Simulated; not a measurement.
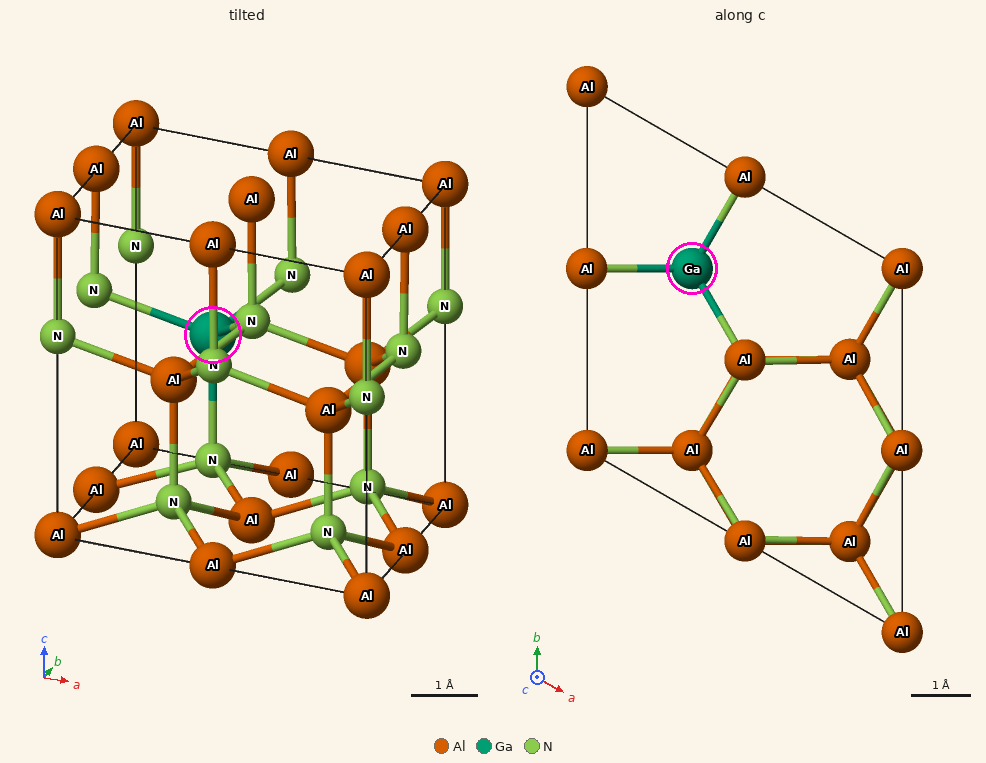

The image is a ball-and-stick drawing of a crystal, viewed slightly off an axis and along the c axis. The frame is the conventional unit cell; atoms at its boundary are shown with their periodic copies.

> Determine the stoichiometry.

Al7GaN8. The cell holds 7 Al, 1 Ga, 8 N, counting shared atoms by their share.

> Identify the circled atom and its coordination.

It is the only gallium atom in the cell, bonded to four N in a tetrahedral arrangement at about 1.9 Å.

> Give the crystal system and centring.

Primitive hexagonal lattice; the crystal system is trigonal.

> To which atoms is each Al bonded?

Each Al has four N in a tetrahedral arrangement at about 1.9 Å.

Its origin is a structure listed in the Materials Project, with elements exchanged, so it need not be a known form of the compound. Relaxation method: DFT r2SCAN, scalar-relativistic, plane waves, PAW.

Timing: the r2SCAN cell relaxation behind this (16 atoms in its input) took 2.3 min (wall time) on 2 threads of Arm Neoverse V2, with a peak memory of 0.9 GiB. The host was shared with other jobs. The program was a development build.
